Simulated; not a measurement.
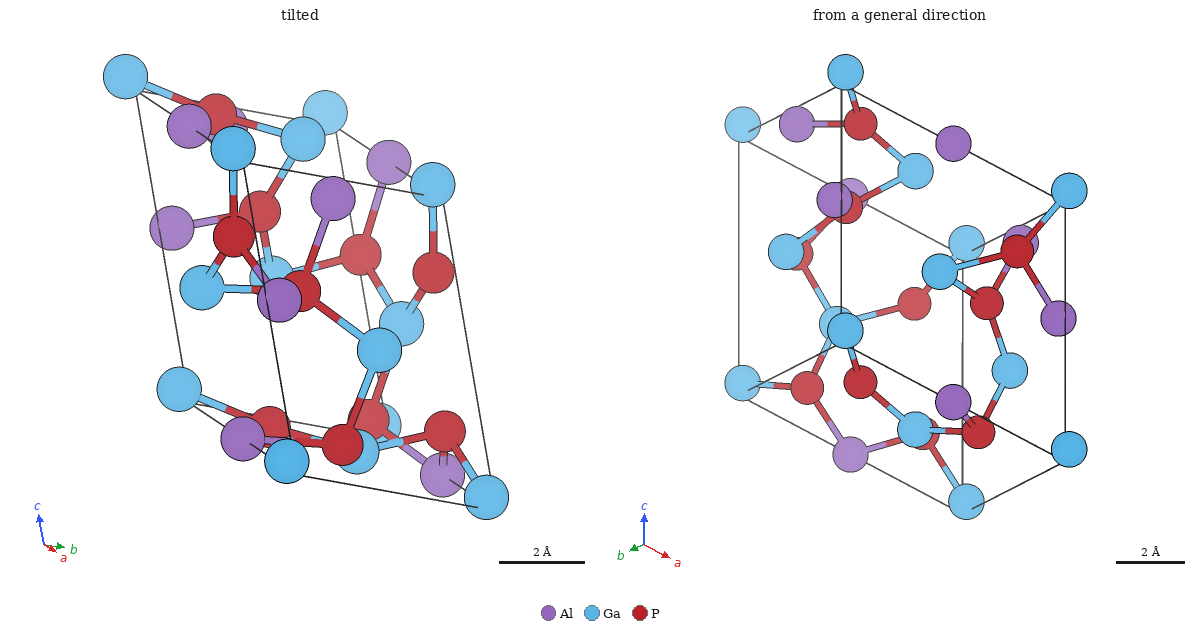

Crystal structure, ball-and-stick style, seen slightly off an axis and from a general direction. One supercell is framed, with atoms on its boundary repeated. The host is AlGaP$_{2}$, in a cell of 16 sites, and the cell carries a charge of -2.

Identify the point defect.

Answer. An aluminium vacancy. Around the empty site lie four P at about 3.2 Å.

Calculation details: unnamed code, DFT PBE, scalar-relativistic, plane waves, PAW; an energy cutoff of 420 eV, 1×1×1 k-points, Gaussian smearing of 0.01 eV, collinear spins.

Is the defect magnetic?

Answer. Yes, a net moment of 1.0 μB per cell in this solution.

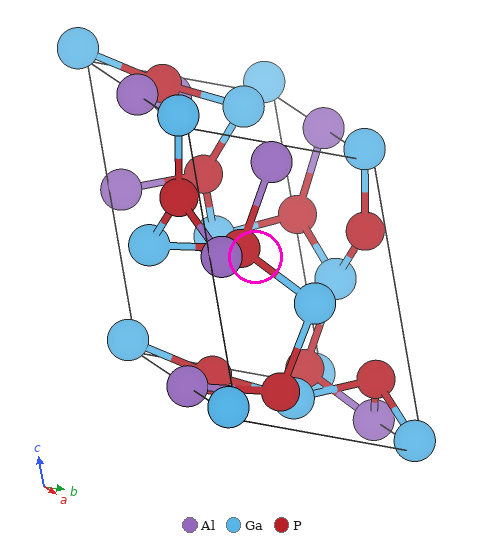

The same cell with a ring at the defect's site.

The atoms were relaxed in the host's cell with DFT PBE, scalar-relativistic, plane waves, PAW.

Timing: the PBE relaxation behind this (15 atoms in its input) took 13 s on 4 threads of Intel Xeon at 2.5 GHz (Skylake/Cascade Lake), with a peak memory of 0.58 GiB. The machine was shared, so the time is rough. The program was a development build.
